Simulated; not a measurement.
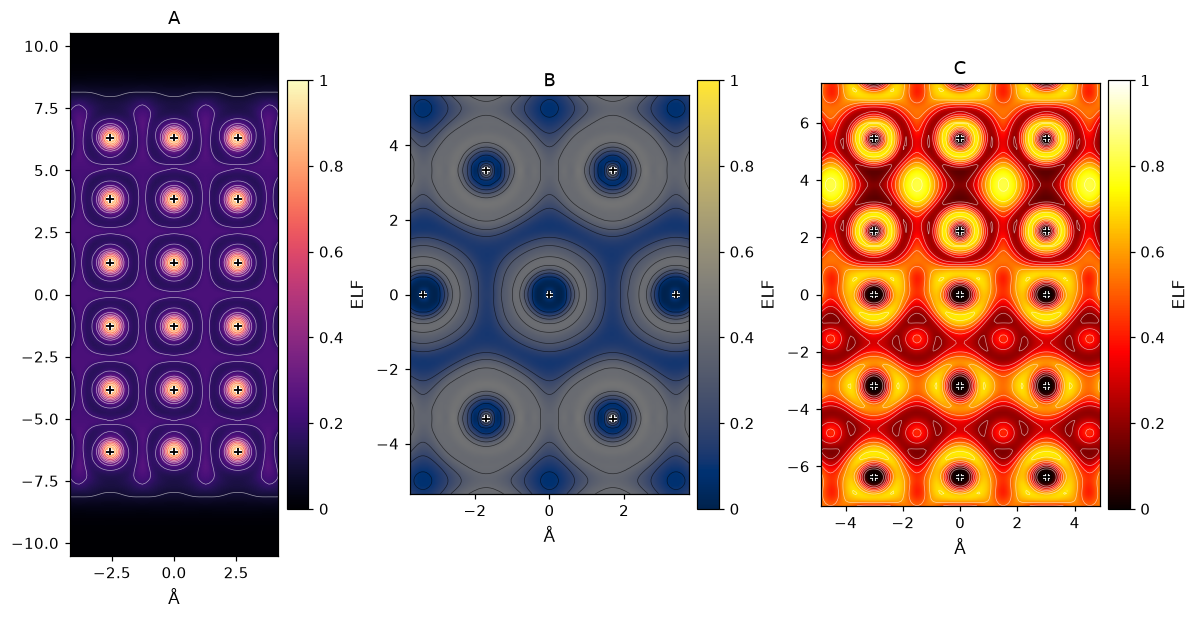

The electron localisation function of 3 systems, each on a plane through atoms (crosses mark nuclei in the plane).

Theory: DFT PBE, scalar-relativistic, plane waves, PAW.

System 1: TlBi$_{2}$, the (110) plane of the conventional cell. Space group P6/mmm; a cell that goes back to a database of computed crystals (as listed there, or changed since), not necessarily the ambient phase; computed without spin polarisation.

System 2: Cu (slab), the (010) plane of the calculation cell, a cut from vacuum to vacuum. Computed without spin polarisation.

System 3: B$_{2}$W, the (100) plane of the conventional cell. Space group P6₃/mmc.

Question: Match each panel to its system.

Answer: Panel A is system 2, Cu: the plane holds Cu. Cu–Cu (2.48 Å): the ELF is about 0.20 at the midpoint; no localised pair shows between them. Panel B is system 1, TlBi$_{2}$: the plane holds Tl and Bi. Tl–Tl (3.40 Å): the ELF is about 0.15 at the midpoint (no shared electron pair shows on this line). Panel C is system 3, B$_{2}$W: the plane holds B and W. B–W (2.22 Å): the ELF peaks at about 0.70 in the valence shell of B, 0.7 Å from its nucleus, and is about 0.30 at the midpoint.

Wall time of the runs: PBE cell relaxation (2 runs, 3 to 12 atoms), 13 to 48 s each on 2 to 4 threads of Arm Neoverse V2; PBE relaxation (11 atoms), 13 min on 2 threads of Arm Neoverse V1. The times give a sense of scale, and aren't a controlled comparison. The hosts were shared with other jobs. The program was a development build.
